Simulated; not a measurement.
Start from this file.

```
Lu As
1.0
     3.93353    0.00000    0.00000
    -1.96677    3.40654    0.00000
     0.00000    0.00000   10.22505
Lu As
3 3
Direct
  0.66667 0.33333 0.83333
  0.33333 0.66667 0.16667
  0.00000 0.00000 0.50000
  0.00000 0.00000 0.00000
  0.66667 0.33333 0.33333
  0.33333 0.66667 0.66667
```

> What crystal do these data define?

The structure is one of LuAs. It is rhombohedral (trigonal R), space group R-3m (No. 166). With Z = 3, the cell contains 3 Lu, 3 As. The polyhedra are LuAs6 octahedra; they share corners and edges. The coordination shell of Lu holds six As in an octahedral arrangement at 2.84 Å. Each As atom has six Lu in an octahedral arrangement at 2.84 Å around it. The bonds build a three-dimensional framework.

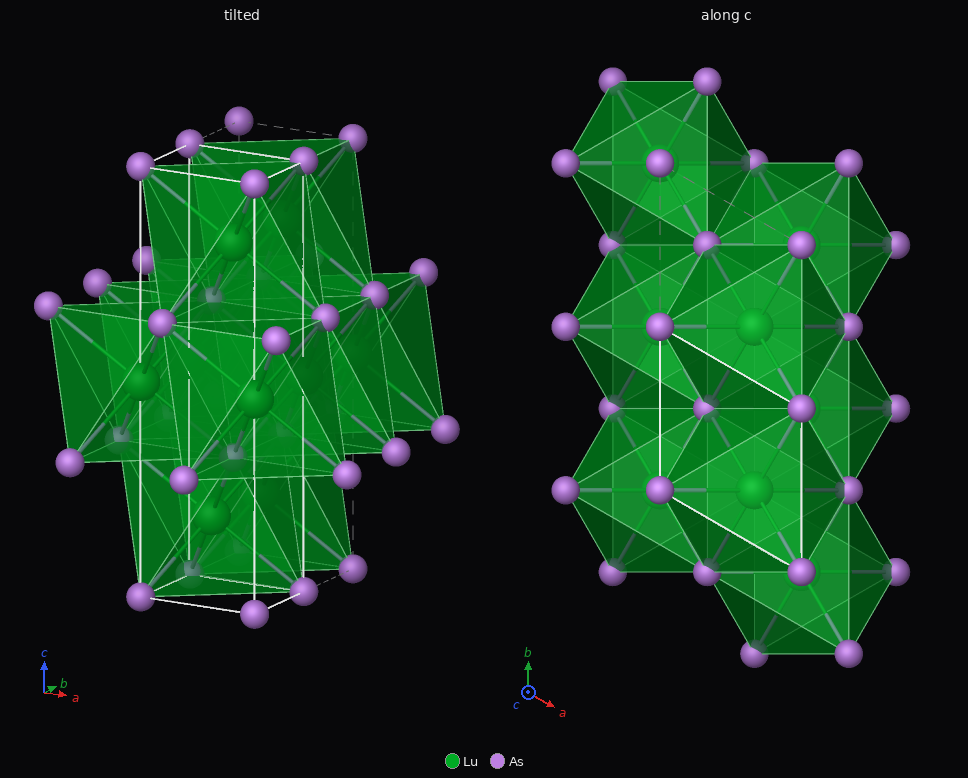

This polyhedral model is shown slightly off an axis and along the c axis. The picture spans 1×2×1 cells, one conventional unit cell being drawn with solid lines. Some neighbours outside the box are added.

The structure comes from a structure listed in the Materials Project. The cell was then strained or its atoms displaced on purpose. An electronic-structure calculation with the program was run on it.

Time and hardware: the run behind this (2 atoms in its input) took 64 s of wall time on one thread of Arm Neoverse V1, with a peak memory of 0.99 GiB. The command was `dft run input.yaml --threads 1 --pin off --max-ram 2048MiB --backend cpu --events-out ev --progress --plain --runs-dir out`. The host was shared with other jobs. The program was a development build.
